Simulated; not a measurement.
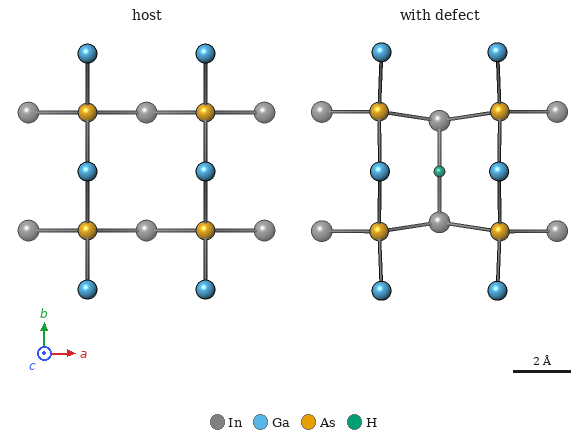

Left: perfect InGaAs$_{2}$. Right: the same region with one point defect, after relaxing the atoms in a supercell of 32 sites. Style: ball-and-stick. Shown: the atoms within 6.0 Å of one point, in a slice 4.2 Å thick across the line of sight, along the c axis.

Level of theory: DFT PBE, scalar-relativistic, plane waves, PAW. Settings: plane-wave cutoff 420 eV; k-point mesh 3 × 3 × 3; occupations gaussian; smearing width 0.1 eV; no spin polarisation. The cell is small and the k-mesh coarse, so the numbers are rough. The axes drawn are those of the host's conventional cell.

**What kind of defect was made?**

An extra hydrogen atom is put between the host's atoms (an interstitial).

The charge state of the cell is 0.

**What does the relaxation do around it?**

The H atom starts with 2 Ga at 2.58 Å, 2 In at 2.58 Å, 5 As at 2.88 to 2.98 Å around its place and ends with 2 In at 2.07 Å. Of the host's atoms, an indium atom moves furthest from its site, by 0.34 Å. The H atom itself moves about 0.32 Å from where it was put, the exact value depending on how a shift of the host is counted. Relaxing the atoms from the host's sites lowers the energy by 0.27 eV. At a tolerance of 0.02 Å the relaxed supercell has space group Fmm2.

Wall times, where recorded: PBE single point (32 atoms), 57 s on 4 threads of Intel Xeon Platinum 8259CL (Skylake/Cascade Lake); PBE relaxation (33 atoms), 16 min on 4 threads of Arm Neoverse V1. This isn't a like-for-like benchmark. The machines were shared with other jobs. The program was a development build.
